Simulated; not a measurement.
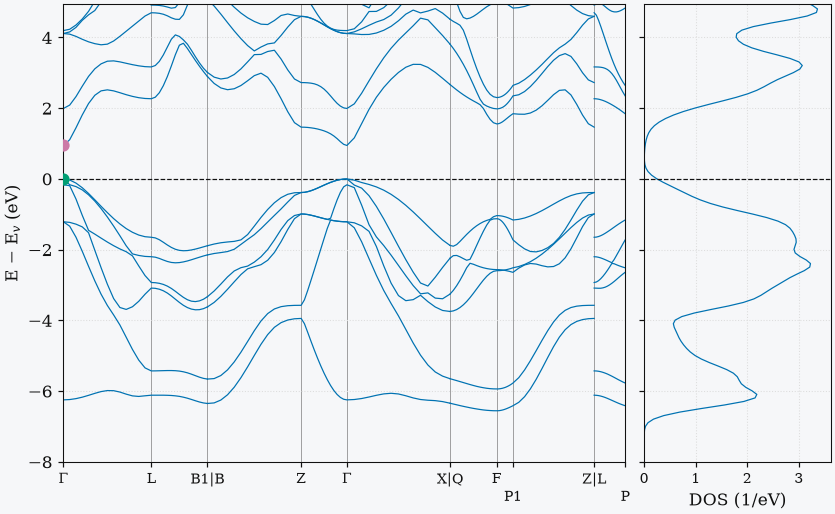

What does this figure show?

Band structure and density of states of InGaP₂, space group R3m (No. 160), 4 atoms in the primitive cell (a = 4.055 Å, c = 19.903 Å (hexagonal axes)). Level of theory: r2SCAN, built-in PAW, no spin polarisation, no spin-orbit coupling, 8×8×8 k mesh, 500 eV cutoff, Fermi-Dirac smearing of 0.05 eV. Energies are counted from the top of the valence band. The DOS curve is built from the levels of the k mesh with Gaussians 0.55 eV wide, which also blur the band edges; ripples of that width can come from the mesh.

The material is gapped. The gap along this path is 0.95 eV and direct: both edges lie at Γ. Two bands meet at the valence-band top at Γ: it is doubly degenerate (spin aside). The next level lies only 0.17 eV lower. The top valence band spans 2.0 eV and the lowest conduction band 2.9 eV. The direct gaps are 0.95 eV at Γ, 3.01 eV at P and 3.92 eV at L.

Spin-orbit coupling is left out, which matters for In. The PAW data sets were made with another functional. LDA, GGA and most meta-GGA functionals understate gaps. The cell comes from a database of computed structures, and whether it is the stable form of this composition wasn't checked. In reduced coordinates of the cell that was run, L is (0.5, 0, 0), B1 is (0.5, 0.187, −0.187), B is (0.813, 0.5, 0.187), Z is (0.5, 0.5, 0.5), X is (0.344, 0, −0.344), Q is (0.656, 0.344, 0), F is (0.5, 0.5, 0), P1 is (0.656, 0.656, 0.187) and P is (0.813, 0.344, 0.344).

A run of the r2SCAN band structure behind this (4 atoms in its input) took 37 s of wall time on one thread of Intel Xeon at 2.3 GHz, with a peak memory of 0.64 GiB. Command: `dft run input.yaml --threads 1 --pin off --max-ram 3584MiB --backend cpu --events-out ev --progress --plain --runs-dir out`. The host was shared, so the time is rough. The program was a development build.
